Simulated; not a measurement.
```cif
data_structure
_symmetry_space_group_name_H-M 'P 1'
_symmetry_Int_Tables_number 1
_cell_length_a 3.8633
_cell_length_b 3.8633
_cell_length_c 6.1996
_cell_angle_alpha 90.000
_cell_angle_beta 90.000
_cell_angle_gamma 120.000
_cell_volume 80.13
loop_
_atom_site_label
_atom_site_type_symbol
_atom_site_fract_x
_atom_site_fract_y
_atom_site_fract_z
_atom_site_occupancy
Te1 Te 0.66667 0.33333 0.74788 1
Te2 Te 0.33333 0.66667 0.25212 1
Cr1 Cr 0.00000 0.00000 0.50000 1
```

Space group P-3m1; a cell that goes back to a database of computed crystals (as listed there, or changed since), not necessarily the ambient phase; spin-polarised.

Method: Kohn-Sham DFT of a periodic cell, PBE, built-in PAW.

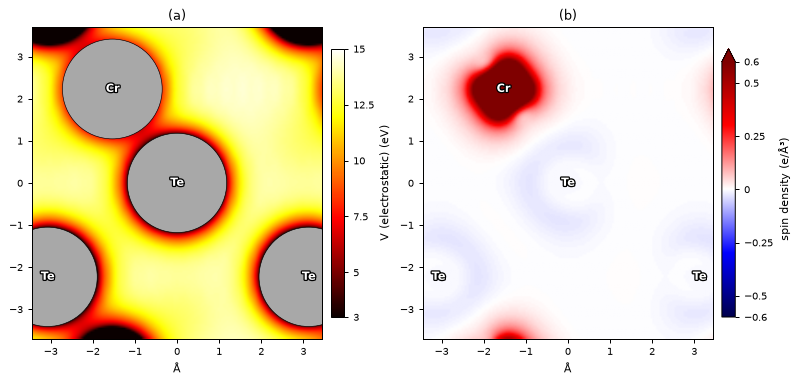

CrTe2. (a) electrostatic potential energy of an electron; (b) spin density (up minus down) on the (110) plane of the conventional cell. Grey discs cover the atomic cores in the potential map.

The density is the valence pseudo-density of a PAW calculation; it isn't the true density close to the nuclei.

Describe what can be read from this map.

Answer. The plane passes through Te and Cr nuclei. The largest spin moments sit on Cr: +2.7 μB in one cell of 3 atoms, with smaller moments on other sites: Te (up to −0.13 μB): parallel main moments, as the calculation's own cell holds one site of this kind. The cell of the calculation (3 atoms) carries 2.6 μB of net spin moment. Outside the cores the potential energy rises away from the atoms and is highest about 2.7 Å from the nearest atoms; its zero is arbitrary.

The PBE single point behind this (3 atoms in its input) took 6 s of wall time on 2 threads of Intel Xeon Platinum 8488C (Sapphire Rapids), with a peak memory of 0.54 GiB. Command: `dft run input.yaml --threads 2 --pin off --max-ram 5632MiB --backend cpu --events-out ev --progress --plain --runs-dir out`. The host was shared, and the program was a development build.
